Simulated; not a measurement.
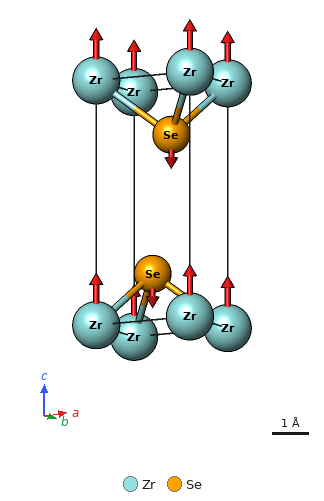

Normal modes of a crystal of ZrSe2, at the zone centre. The optical levels lie at 97 (×2), 139 (×2), 183, 241 cm⁻¹. One mode is drawn. The red arrows are the displacements of the atoms (eigenvector over the root of the mass), of arbitrary overall length and sign. The picture is a ball-and-stick view of the cell of the calculation, seen from a free direction.

All numbers below come from DFT PBE, scalar-relativistic, plane waves, PAW. Set-up: plane-wave cutoff 420 eV; k-point mesh 12 × 12 × 6; occupations fixed; no spin polarisation.

Frequencies are those without the non-analytic (LO–TO) term.

Question: To which level does it belong?

Answer: The level at 241 cm⁻¹. This is the A₂u mode, the highest optical level, infrared-active by symmetry. The Zr sublattice moves against the Se sublattice, along c; the kinetic energy is shared as Zr 63 %, Se 37 %. Its infrared intensity is 0.77 (D/Å)²/amu.

Timing: the PBE phonon run behind this took 13 min of wall time on one thread of Intel Xeon 6975P-C (Granite Rapids), with a peak memory of 2.1 GiB. The host was shared, and the program was a development build.
